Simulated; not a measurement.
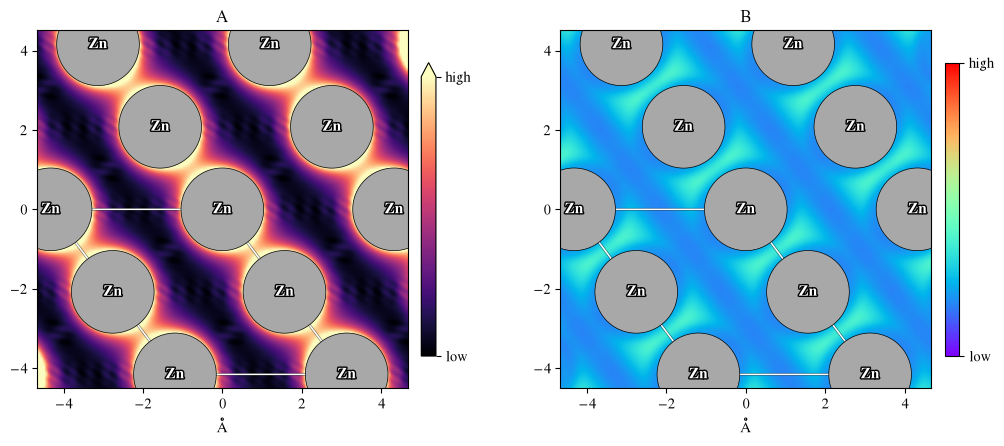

Zn: 2 fields on the (011̄) plane of the calculation cell, with unlabelled colour scales. Grey discs cover the atomic cores.

Space group I4/mmm; a cell that goes back to a database of computed crystals (as listed there, or changed since), not necessarily the ambient phase.

Level of theory: DFT PBE, scalar-relativistic, plane waves, PAW.

Match the panels to the quantities (electron localisation function and valence pseudo-density).

Answer. Panel A: valence pseudo-density. Panel B: electron localisation function. From the grid: Zn–Zn (2.60 Å): ρ at the midpoint is about 0.27 e/Å³; the ELF is about 0.35 at the midpoint.

Run time: the PBE cell relaxation behind this (4 atoms in its input) took 34 s of wall time on one thread of Intel Xeon 6975P-C (Granite Rapids), with a peak memory of 0.65 GiB. The host was shared, and the program was a development build.
